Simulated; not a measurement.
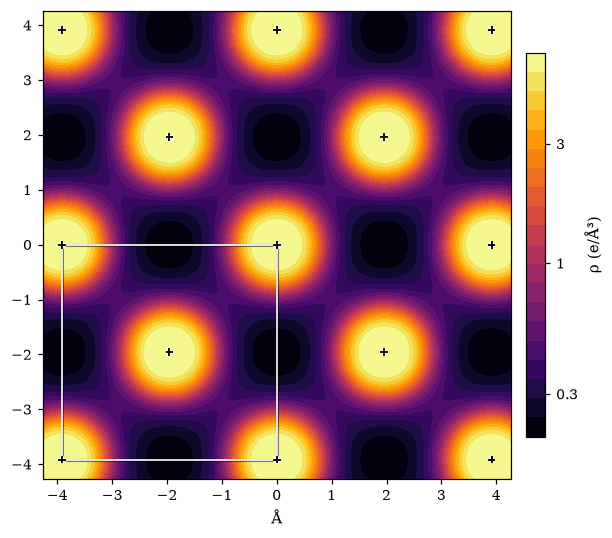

The valence electron density on a plane through atoms (crosses mark nuclei in the plane).

These are results of DFT PBE, scalar-relativistic, plane waves, PAW, not measurements.

Candidates:
A. AlAs, a = 5.73 Å, b = 5.73 Å, c = 5.73 Å, α = 90.00°, β = 90.00°, γ = 90.00°. Space group F-43m; a cell that goes back to a database of computed crystals (as listed there, or changed since), not necessarily the ambient phase.
B. Al$_{16}$As$_{16}$H (cell charge +1, with a compensating background) (cell with a defect), a = 9.92 Å, b = 9.92 Å, c = 9.92 Å, α = 109.47°, β = 109.47°, γ = 109.47°. 
C. Re, a = 3.92 Å, b = 3.92 Å, c = 3.92 Å, α = 90.00°, β = 90.00°, γ = 90.00°. Space group Fm-3m; computed without spin polarisation.

Q: Which system is this?

A: Candidate C: Re on the (010) plane of the conventional cell, which holds Re. Re–Re (2.77 Å): ρ at the midpoint is about 0.42 e/Å³.

Time and hardware: 3 timed runs behind this took 2 s to 2.4 min of wall time each, on 1 to 4 threads of various Arm Neoverse and Intel Xeon processors. The hosts were shared, so the times are rough. The program was a development build.
